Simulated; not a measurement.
Geometry relaxation of Rb

- system: Rb (Im-3m, 1 atom in the cell)
- method: DFT PBE, scalar-relativistic, plane waves, PAW, no spin polarisation

The structure derives from an entry of the Crystallography Open Database. Figures and captions count atoms from 1; the log counts them from 0 in places.

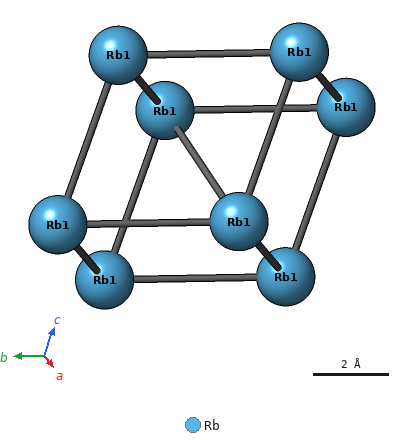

The input geometry (ball-and-stick view of the cell of the calculation, seen at an oblique angle; atoms are numbered from 1 in the order of the input). Near neighbours in the crystal (not all of them lie inside the picture): Rb has 8 Rb at 4.86 Å.

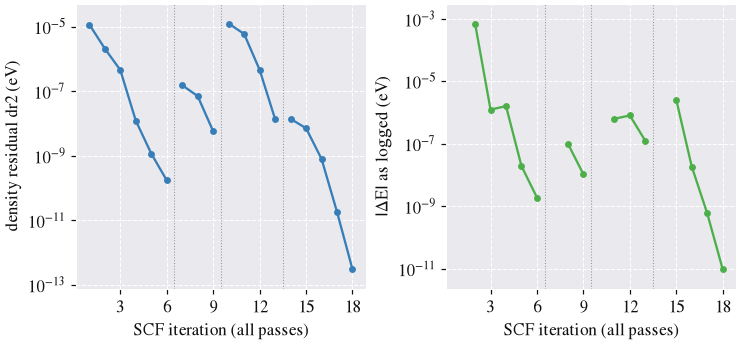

Convergence of the self-consistent field: density residual dr2 and size of the energy change against the SCF iteration. The dotted lines part the SCF passes of the relaxation: geometry steps, rejected trials and re-solves on a re-selected basis. The passes take 6, 3, 4 and 5 iterations.

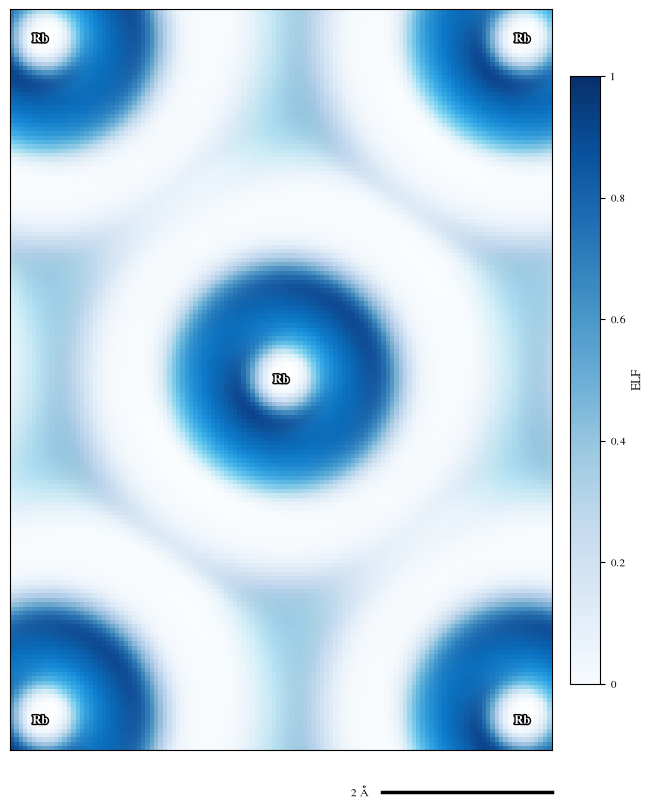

Electron localisation function on the (011̄) plane of the conventional cell. Rb–Rb (4.91 Å): the ELF is about 0.15 at the midpoint; no localised pair between them. The strong features right at Rb lie inside the PAW spheres (semicore, d or f shells) and say nothing about bonding. The fields are those of the smooth PAW valence density.

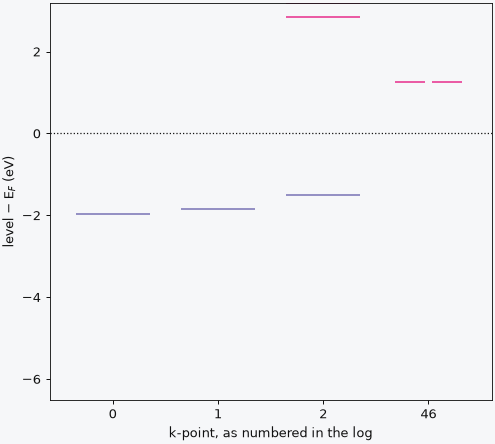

Kohn–Sham levels near the Fermi level (dotted) at the few k-points that the log prints; levels within 0.02 eV of each other stand side by side. The system is metallic on the full mesh.

The input and output of the run follow.

**The input**
```yaml
crystal:
  lattice:
    - [-2.806, 2.806, 2.806]
    - [2.806, -2.806, 2.806]
    - [2.806, 2.806, -2.806]
  atoms:
    - { symbol: Rb, position: [0.0, 0.0, 0.0] }
basis:
  ecutwfc: 420
kpoints:
  mp_grid: { grid: [10, 10, 10] }
hamiltonian:
  xc: pbe
scf:
  occupations: { method: gaussian, width: 0.1 }
output:
  forces: true
  stress: true
  eigenvalues: true
  write_density: true
  write_potential: true
  elf: true
  volumetric_format: npy
relax:
  adjacent_minimum: "off"
  f_tol: 0.005
  max_steps: 80
  cell: { stress_tol: 0.05 }
```

Command:
```bash
dft run input.yaml --threads 4 --pin off --max-ram 8192MiB --backend cpu --events-out ev --progress --plain --runs-dir out
```

**Log**
```
Engine: dft, x86_64-unknown-linux-gnu
Pseudopotentials: kind: paw
Pseudopotential: Rb, paw, valence charge 9, recommended cutoff 420 eV (normal), Rb.paw
Functional definition: PBE
  parameter kappa = 0.804
  parameter beta = 0.06672455060314922
  exchange = pbe_x(kappa = kappa, mu = beta*pi^2/3)
  correlation = pbe_c(beta = beta)
Crystal: 1 atoms, lattice volume = 88.374 Å³
Basis set: ecut = 420 eV, 1721 PW (Γ), exchange–correlation on 72×72×72 points (8 copies of the dense FFT grid, shifted against one another)
Bands: 9, of which v1, the nominal top of the filled ones, is band 5 counted from 1 (4 counted from 0)
Symmetry: 48 space group operations
Space group: Im-3m (ITA 229), of the structure as read, at distance tolerance 4.5e-5 Å
k-points: 47 of 1000
Non-local potential: Rb, projectors of the file, l = 0: 3, l = 1: 2, l = 2: 2
PAW form: soft (Blöchl's): semilocal exchange-correlation on the pseudo side does not see the compensation charge
PAW one-centre angular grid: Rb, 110 points (default); XC on 64 Gauss nodes
Initial density: superposition of atomic densities (neutral atoms: chi_scale 0, normalization atom), corrected by the library's trained network
Initial wavefunctions: pseudopotential atomic-orbital guess
Functional: x = pbe(κ = 0.804, μ = 0.2195149727645171), c = pbe(β = 0.06672455060314922)
SCF iter   1: F=—  HF=-3267.347657 eV  |F-HF|=—  |Δ(HF+E_count)|=         —  Δρ=1.33e-4  dr2=1.19e-5  ethr=1.77e-3  ⟨swp⟩=7.0  Hψ=3523  notcnv=0
preconditioner: auto → Kerker (q_TF=auto, 1.864 Å⁻¹)  [metal: Δε(μ)=0.083 eV  Ē_g=3.564 eV  σ=0.100 eV  W_gap=0.39  n_scr=12 (ndim 8)  ℏωp=3.9 eV  f_vac=0.000  D(μ)=1.25/eV (n_scr^D=12)]
SCF iter   2: F=—  HF=-3267.348374 eV  |F-HF|=—  |Δ(HF+E_count)|=   7.17e-4  Δρ=7.72e-5  dr2=2.13e-6  ethr=1.33e-7  ⟨swp⟩=3.6  Hψ=1274  notcnv=0
SCF iter   3: F=—  HF=-3267.348376 eV  |F-HF|=—  |Δ(HF+E_count)|=   1.25e-6  Δρ=3.04e-5  dr2=4.61e-7  ethr=2.37e-8  ⟨swp⟩=2.4  Hψ=619  notcnv=0
iter 4 did not close the SCF: its close was put off for the readings that it lacked (scf_convergence_deferred on its scf_iter line)
SCF iter   4: F=-3267.348377 eV  HF=-3267.348377 eV  |F-HF|=1.85e-8  |Δ(HF+E_count)|=   1.62e-6  Δρ=4.06e-6  dr2=1.24e-8  ethr=5.12e-9  ⟨swp⟩=2.0  Hψ=621  notcnv=0
iter 5 did not close the SCF: its close was put off for the readings that it lacked (scf_convergence_deferred on its scf_iter line)
SCF iter   5: F=-3267.348377 eV  HF=-3267.348377 eV  |F-HF|=1.82e-9  |Δ(HF+E_count)|=   1.94e-8  Δρ=1.02e-6  dr2=1.18e-9  ethr=1.38e-10  ⟨swp⟩=2.3  Hψ=587  notcnv=0
SCF iter   6: F=-3267.348377 eV  HF=-3267.348377 eV  |F-HF|=1.28e-10  |Δ(HF+E_count)|=   1.90e-9  Δρ=4.19e-7  dr2=1.74e-10  ethr=1.31e-11  ⟨swp⟩=6.8  Hψ=2348  notcnv=0
SCF 1 converged in 6 iterations: F = -3267.348377 eV  dr2 = 1.74e-10
  greatest PAW one-centre occupation: 0.975 electrons in one spin orbital (limit 2), on the Rb atom at site 0 (counted from 0), in its partial waves of l = 0
relax step   1: F+E_penalty+E_count = -3267.34837737 eV  Δ(F+E_penalty+E_count) = +0.000e0 eV  max|allowed force component| = 0.000e0 eV/Å  Δτ_max = 0.0000 Å  P = +0.096 GPa  Ω = 88.374 Å³  (6 SCF iters, dr2 threshold 1.00e-7 eV, accepted)
Crystal: 1 atoms, lattice volume = 88.645 Å³
Basis set: ecut = 420 eV, 1745 PW (Γ), exchange–correlation on 72×72×72 points (8 copies of the dense FFT grid, shifted against one another)
Initial density: handed on by an earlier stage of this run
Initial wavefunctions: those handed on with the density
iter 1 solved again at ethr=9.91e-9 eV; its pass at ethr=3.10e-3 eV (dr2=8.92e-7 eV) is discarded
SCF iter   1: F=—  HF=-3267.348532 eV  |F-HF|=—  |Δ(HF+E_count)|=         —  Δρ=8.50e-6  dr2=1.56e-7  ethr=9.91e-9  ⟨swp⟩=3.5  Hψ=4076  notcnv=0
preconditioner: auto → Kerker (q_TF=auto, 1.863 Å⁻¹)  [metal: Δε(μ)=0.083 eV  Ē_g=3.561 eV  σ=0.100 eV  W_gap=0.39  n_scr=12 (ndim 8)  ℏωp=3.9 eV  f_vac=0.000  D(μ)=1.24/eV (n_scr^D=12)]
SCF iter   2: F=—  HF=-3267.348532 eV  |F-HF|=—  |Δ(HF+E_count)|=   1.01e-7  Δρ=5.19e-6  dr2=7.14e-8  ethr=1.74e-9  ⟨swp⟩=1.0  Hψ=423  notcnv=0
SCF iter   3: F=-3267.348532 eV  HF=-3267.348532 eV  |F-HF|=1.10e-9  |Δ(HF+E_count)|=   1.06e-8  Δρ=1.96e-6  dr2=5.80e-9  ethr=2.56e-10  ⟨swp⟩=6.6  Hψ=2328  notcnv=0
SCF 2 converged in 3 iterations: F = -3267.348532 eV  dr2 = 5.80e-9
relax step   2: F+E_penalty+E_count = -3267.34853159 eV  Δ(F+E_penalty+E_count) = -1.542e-4 eV  max|allowed force component| = 0.000e0 eV/Å  Δτ_max = 0.0000 Å  P = +0.086 GPa  Ω = 88.645 Å³  energy of the carried Pulay correction = -1.840e-7 eV  (3 SCF iters, dr2 threshold 2.30e-8 eV, accepted)
Crystal: 1 atoms, lattice volume = 91.169 Å³
iter 1 solved again at ethr=1.27e-7 eV; its pass at ethr=3.10e-3 eV (dr2=1.14e-5 eV) is discarded
SCF iter   1: F=—  HF=-3267.349223 eV  |F-HF|=—  |Δ(HF+E_count)|=         —  Δρ=7.41e-5  dr2=1.28e-5  ethr=1.27e-7  ⟨swp⟩=3.1  Hψ=4249  notcnv=0
preconditioner: auto → Kerker (q_TF=auto, 1.855 Å⁻¹)  [metal: Δε(μ)=0.082 eV  Ē_g=3.519 eV  σ=0.100 eV  W_gap=0.39  n_scr=12 (ndim 8)  ℏωp=3.9 eV  f_vac=0.000  D(μ)=1.24/eV (n_scr^D=12)]
SCF iter   2: F=—  HF=-3267.349224 eV  |F-HF|=—  |Δ(HF+E_count)|=   6.35e-7  Δρ=4.64e-5  dr2=6.06e-6  ethr=1.27e-7  ⟨swp⟩=1.0  Hψ=423  notcnv=0
SCF iter   3: F=—  HF=-3267.349223 eV  |F-HF|=—  |Δ(HF+E_count)|=   8.13e-7  Δρ=1.72e-5  dr2=4.69e-7  ethr=6.73e-8  ⟨swp⟩=2.6  Hψ=628  notcnv=0
SCF iter   4: F=-3267.349223 eV  HF=-3267.349223 eV  |F-HF|=1.23e-8  |Δ(HF+E_count)|=   1.25e-7  Δρ=3.64e-6  dr2=1.39e-8  ethr=2.07e-10  ⟨swp⟩=7.7  Hψ=2879  notcnv=0
SCF 3 converged in 4 iterations: F = -3267.349223 eV  dr2 = 1.39e-8
relax step   3: F+E_penalty+E_count = -3267.34922304 eV  Δ(F+E_penalty+E_count) = -6.914e-4 eV  max|allowed force component| = 0.000e0 eV/Å  Δτ_max = 0.0000 Å  P = +0.003 GPa  Ω = 91.169 Å³  energy of the carried Pulay correction = -1.869e-6 eV  (4 SCF iters, dr2 threshold 1.87e-8 eV, accepted)
Initial wavefunctions: pseudopotential atomic-orbital guess (no wavefunctions were taken with the density)
iter 1 solved again at ethr=8.43e-8 eV; its pass at ethr=3.10e-3 eV (dr2=7.59e-6 eV) is discarded
SCF iter   1: F=—  HF=-3267.349228 eV  |F-HF|=—  |Δ(HF+E_count)|=         —  Δρ=4.13e-6  dr2=1.41e-8  ethr=8.43e-8  ⟨swp⟩=4.1  Hψ=5110  notcnv=0
SCF iter   2: F=—  HF=-3267.349225 eV  |F-HF|=—  |Δ(HF+E_count)|=   2.57e-6  Δρ=2.49e-6  dr2=7.21e-9  ethr=1.57e-10  ⟨swp⟩=2.2  Hψ=614  notcnv=0
SCF iter   3: F=—  HF=-3267.349225 eV  |F-HF|=—  |Δ(HF+E_count)|=   1.87e-8  Δρ=5.97e-7  dr2=8.08e-10  ethr=8.01e-11  ⟨swp⟩=2.5  Hψ=585  notcnv=0
SCF iter   4: F=—  HF=-3267.349225 eV  |F-HF|=—  |Δ(HF+E_count)|=  5.92e-10  Δρ=1.35e-7  dr2=1.83e-11  ethr=8.97e-12  ⟨swp⟩=1.9  Hψ=506  notcnv=0
SCF iter   5: F=-3267.349225 eV  HF=-3267.349225 eV  |F-HF|=9.09e-13  |Δ(HF+E_count)|=  9.55e-12  Δρ=1.84e-8  dr2=3.02e-13  ethr=1.00e-12  ⟨swp⟩=6.6  Hψ=2040  notcnv=0
SCF 4 converged in 5 iterations: F = -3267.349225 eV  dr2 = 3.02e-13
relax step   4: F+E_penalty+E_count = -3267.34922518 eV  Δ(F+E_penalty+E_count) = -2.141e-6 eV  max|allowed force component| = 0.000e0 eV/Å  Δτ_max = 0.0000 Å  P = +0.003 GPa  Ω = 91.169 Å³  stress off target by 3.50e-3 GPa  SCF on the basis re-selected at this cell (its energy is not comparable with the rows above)  (5 SCF iters)
basis re-selected at this cell: Δ(F+E_penalty+E_count) = -2.141e-6 eV, ΔP = +0.000 GPa vs the last step (what re-selecting the basis moved, of the pressure what is left beyond the Pulay correction that the steps carried, after the strain that the cell walked since its last selection, with what the two solves' SCF thresholds leave and, on support functions, any second-order correction that the steps lacked; it is no measure of the basis error at this ecutwfc). This SCF's stress stands 3.50e-3 GPa from its target on what of the cell is left free (relax.cell.stress_tol is 5.00e-2 GPa) and its largest allowed force component is 0.00e0 eV/Å (relax.f_tol is 5.00e-3 eV/Å): within both
SCF converged after 5 iterations
Free energy (F): -3267.349225 eV
Harris-Foulkes:  -3267.349225 eV  (|F-HF|=9.09e-13)
Internal energy: -3267.343015 eV  (E = F + TS)
E sigma→0 (E₀):  -3267.346120 eV
Entropy (-TS):   -0.006210 eV (-6.210 meV/atom)
Fermi energy:    1.937660 eV
--- Per-component energies (eV) ---
  E_band       = -119.019448
  E_kinetic    = 190.749868
  E_local      = -709.031061  (includes V_loc(G=0)·N_el)
  E_nonlocal   = 173.578749
  E_hartree    = 198.903672
  E_xc         = -129.250121
  E_vxc        = -135.150934  (∫ρ·V_xc dr)
  E_paw        = -2618.019217  (= ΣΔE_a)
  E_vpaw       = -36.973405  (= ΣTr[D̂ρ^β])
  E_aug_tail   = -0.000001  (compensation charges beyond the density's cutoff)
  E_ewald      = -374.274905
  E_smearing   = -0.006210  (= −TS)
  E_closure    = 0.000000  (closes the sum)
  Σ components = -3267.349225   (vs F -3267.349225, Δ=0.00e0)
--- Forces (eV/Å), atoms counted from 1 ---
  atom   1  Rb     0.00000000    -0.00000000     0.00000000
  max |Σ_I F_I| component: 2.42e-31 eV/Å
--- Stress (GPa, compression-positive) ---
        0.003499       0.000000      -0.000000
        0.000000       0.003499      -0.000000
        0.000000       0.000000       0.003499
  P = ⅓ Tr σ = 0.0035 GPa (0.035 kbar)
--- Band table (eV; the first three rows and the last of 47) ---
  k-point 0: bands = ["-26.9676", "-11.0102", "-11.0102", "-11.0102", "-0.0344", "5.6113", "5.6113", "5.6113", "6.5425"]
  k-point 1: bands = ["-26.9672", "-11.0195", "-11.0133", "-11.0102", "0.0834", "5.4187", "5.4488", "5.7193", "6.3246"]
  k-point 2: bands = ["-26.9662", "-11.0436", "-11.0212", "-11.0102", "0.4261", "4.7769", "5.1144", "6.0383", "6.3071"]
  k-point 46: bands = ["-26.9602", "-11.0784", "-11.0784", "-11.0784", "3.1938", "3.1938", "5.1781", "5.1781", "5.1781"]
--- Relaxed structure (3 steps of the walk, 3 accepted, 1 SCFs on fresh bases) ---
  F+E_penalty+E_count = -3267.34922518 eV   max|allowed force component| = 0.000e0 eV/Å   (the final SCF, on the basis selected at the relaxed cell)
  cell:  # Å, volume = 91.1692 Å³
    - [-2.8352805244330948, 2.8352805244330948, 2.8352805244330948]
    - [2.8352805244330948, -2.8352805244330948, 2.8352805244330948]
    - [2.8352805244330948, 2.8352805244330948, -2.8352805244330948]
  atoms:
    - { symbol: Rb, position: [0.0, 0.0, 0.0] }
```

**Trajectory as extended XYZ (Å, eV, eV/Å), 4 frames, from step=1 to step=4**
```
1
Lattice="-2.8060 2.8060 2.8060 2.8060 -2.8060 2.8060 2.8060 2.8060 -2.8060" Properties=species:S:1:pos:R:3:forces:R:3 step=1 energy=-3267.34838 pressure_GPa=0.10
Rb    0.0000    0.0000    0.0000    0.0000   0.0000   0.0000
1
Lattice="-2.8089 2.8089 2.8089 2.8089 -2.8089 2.8089 2.8089 2.8089 -2.8089" Properties=species:S:1:pos:R:3:forces:R:3 step=2 energy=-3267.34853 pressure_GPa=0.09
Rb    0.0000    0.0000    0.0000    0.0000   0.0000   0.0000
1
Lattice="-2.8353 2.8353 2.8353 2.8353 -2.8353 2.8353 2.8353 2.8353 -2.8353" Properties=species:S:1:pos:R:3:forces:R:3 step=3 energy=-3267.34922 pressure_GPa=0.00
Rb    0.0000    0.0000    0.0000    0.0000   0.0000   0.0000
1
Lattice="-2.8353 2.8353 2.8353 2.8353 -2.8353 2.8353 2.8353 2.8353 -2.8353" Properties=species:S:1:pos:R:3:forces:R:3 step=4 energy=-3267.34922 pressure_GPa=0.00
Rb    0.0000    0.0000    0.0000    0.0000   0.0000   0.0000
```

**Summary**

| quantity | value |
| --- | --- |
| outcome | converged |
| space group (tolerance 0.01 Å) | Im-3m (229) |
| electrons treated | 9 |
| free energy | −3267.3492 eV |
| Fermi energy | 1.938 eV |
| gap on the k-point mesh | none (metallic) |
| pressure | 0.00 GPa |
| final volume | 91.17 Å³ |
| largest force (length of the vector) at the end | under 0.001 eV/Å |
| final cell | a = 4.911 Å, b = 4.911 Å, c = 4.911 Å, α = 109.47°, β = 109.47°, γ = 109.47° |
| hardware | 4 threads of AMD EPYC (Zen 3), 16 GiB of memory available, shared host |
| wall time | 2.5 s (CPU time 8.5 s) |
| peak memory | 0.42 GiB |
